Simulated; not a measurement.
```
Pt
1.0
     2.72517    0.00000    0.00000
    -1.36258    2.36007    0.00000
     0.00000    0.00000    4.70681
Pt
2
Direct
  0.66667 0.33333 0.75000
  0.33333 0.66667 0.25000
```

Space group P6₃/mmc; a structure from a database of computed crystals, not necessarily the ambient phase.

Computed with an electronic-structure code, DFT PBEsol, scalar-relativistic, plane waves, PAW.

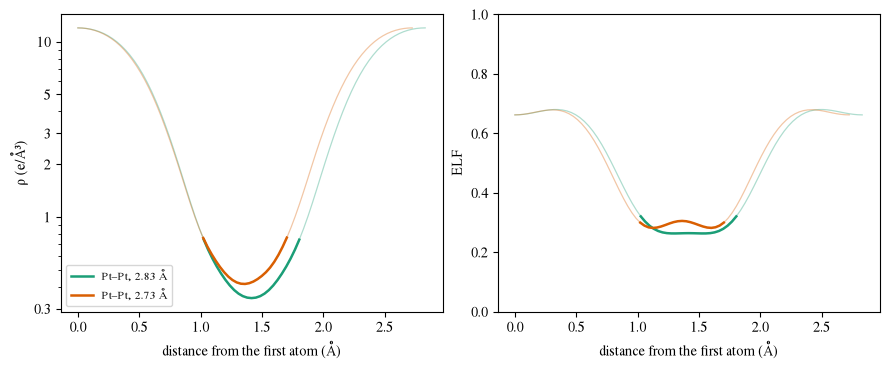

Pt. Valence charge density (pseudo) and ELF along straight lines between neighbouring atoms. Thin, pale parts lie inside the atomic spheres.

Core electrons are frozen (PAW), and the valence fields are smoothed inside the atomic spheres.

Q: Compare the contacts.

A: Pt–Pt (2.83 Å): ρ is about 0.34 e/Å³ halfway; the ELF is about 0.25 at the midpoint (no shared electron pair shows on this line).
Pt–Pt (2.73 Å): ρ is about 0.42 e/Å³ halfway; the ELF is about 0.30 at the midpoint: no shared electron pair shows on this line.

A run of the PBEsol cell relaxation behind this (2 atoms in its input) needed 19 s on one thread of Intel Xeon Platinum 8488C (Sapphire Rapids), with a peak memory of 0.48 GiB. The host was shared with other jobs. The program was a development build.
